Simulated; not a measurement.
Si16BC16 (cell charge +1, with a compensating background) (cell with a defect)

The calculation's input:

```
crystal:
  lattice:
    - [6.1838730322, 0.0, 0.0]
    - [-3.0919365161, 5.3553911397, 0.0]
    - [0.0, 0.0, 10.1485845858]
  atoms:
    - { symbol: Si, position: [0.1666666667, 0.3333333333, 0.2497908536] }
    - { symbol: Si, position: [0.1666666667, 0.3333333333, 0.7497908536] }
    - { symbol: Si, position: [0.1666666667, 0.8333333333, 0.2497908536] }
    - { symbol: Si, position: [0.1666666667, 0.8333333333, 0.7497908536] }
    - { symbol: Si, position: [0.6666666667, 0.3333333333, 0.2497908536] }
    - { symbol: Si, position: [0.6666666667, 0.3333333333, 0.7497908536] }
    - { symbol: Si, position: [0.6666666667, 0.8333333333, 0.2497908536] }
    - { symbol: Si, position: [0.6666666667, 0.8333333333, 0.7497908536] }
    - { symbol: Si, position: [0.3333333333, 0.1666666667, 0.4997908536] }
    - { symbol: Si, position: [0.3333333333, 0.1666666667, 0.9997908536] }
    - { symbol: Si, position: [0.3333333333, 0.6666666667, 0.4997908536] }
    - { symbol: Si, position: [0.3333333333, 0.6666666667, 0.9997908536] }
    - { symbol: Si, position: [0.8333333333, 0.1666666667, 0.4997908536] }
    - { symbol: Si, position: [0.8333333333, 0.1666666667, 0.9997908536] }
    - { symbol: Si, position: [0.8333333333, 0.6666666667, 0.4997908536] }
    - { symbol: Si, position: [0.8333333333, 0.6666666667, 0.9997908536] }
    - { symbol: C, position: [0.1666666667, 0.3333333333, 0.4377091464] }
    - { symbol: C, position: [0.1666666667, 0.3333333333, 0.9377091464] }
    - { symbol: C, position: [0.1666666667, 0.8333333333, 0.4377091464] }
    - { symbol: C, position: [0.1666666667, 0.8333333333, 0.9377091464] }
    - { symbol: C, position: [0.6666666667, 0.3333333333, 0.4377091464] }
    - { symbol: C, position: [0.6666666667, 0.3333333333, 0.9377091464] }
    - { symbol: C, position: [0.6666666667, 0.8333333333, 0.4377091464] }
    - { symbol: C, position: [0.6666666667, 0.8333333333, 0.9377091464] }
    - { symbol: C, position: [0.3333333333, 0.1666666667, 0.1877091464] }
    - { symbol: C, position: [0.3333333333, 0.1666666667, 0.6877091464] }
    - { symbol: C, position: [0.3333333333, 0.6666666667, 0.1877091464] }
    - { symbol: C, position: [0.3333333333, 0.6666666667, 0.6877091464] }
    - { symbol: C, position: [0.8333333333, 0.1666666667, 0.1877091464] }
    - { symbol: C, position: [0.8333333333, 0.1666666667, 0.6877091464] }
    - { symbol: C, position: [0.8333333333, 0.6666666667, 0.1877091464] }
    - { symbol: C, position: [0.8333333333, 0.6666666667, 0.6877091464] }
    - { symbol: B, position: [-0.0193363585, 0.0042711889, 0.0813777032] }
total_charge: 1
basis:
  ecutwfc: 420
  xc_grid: 2
kpoints:
  mp_grid: { grid: [2, 2, 2], shift: [0.0, 0.0, 0.0] }
hamiltonian:
  xc: pbe
scf:
  occupations: { method: gaussian, width: 0.02 }
output:
  forces: true
  stress: false
  eigenvalues: true
  write_density: true
  write_potential: true
  elf: true
  volumetric_format: npy
relax:
  adjacent_minimum: "off"
  f_tol: 0.02
  max_steps: 60
```

Command:

```sh
dft run input.yaml --threads 4 --pin off --max-ram 8192MiB --backend cpu --events-out ev --progress --plain --runs-dir out
```

The fields are those of the relaxed geometry.

Computed with DFT PBE, scalar-relativistic, plane waves, PAW.

Q: Predict the valence pseudo-density and electron localisation function between the atoms.

A: B–C (1.76 Å): ρ at the midpoint is about 0.84 e/Å³; the ELF peaks at about 0.75 between the atoms.
Si–C (1.85 Å): the density is about 0.93 e/Å³ at the midpoint; the ELF peaks at about 0.95 between the atoms.
Si–B (2.22 Å): ρ is about 0.44 e/Å³ halfway; the ELF is about 0.45 at the midpoint.
Si–C (1.88 Å): ρ is about 0.88 e/Å³ halfway; the ELF peaks at about 0.95 between the atoms, as expected for a shared electron pair.

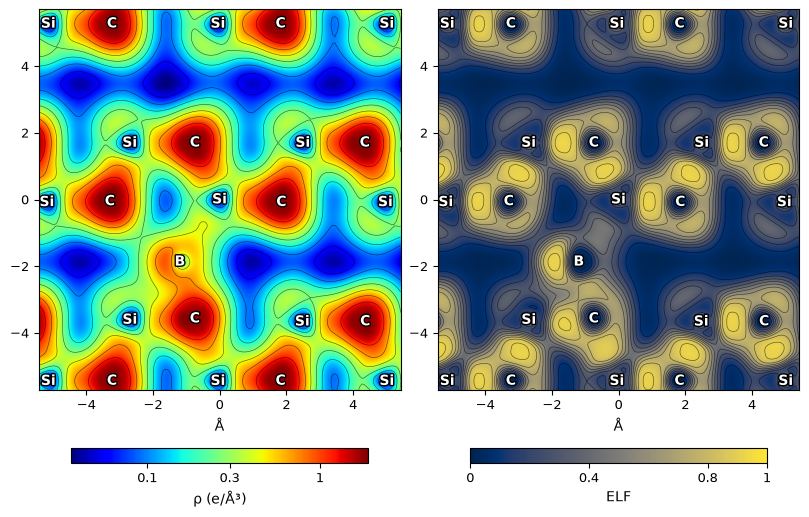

Computed valence pseudo-density and electron localisation function on the (110) plane of the calculation cell, in this order. 

Time and hardware: a run of the PBE relaxation behind this (33 atoms in its input) needed 45 s (wall time) on 4 threads of Arm Neoverse V1, with a peak memory of 1.2 GiB. The host was shared, and the program was a development build.
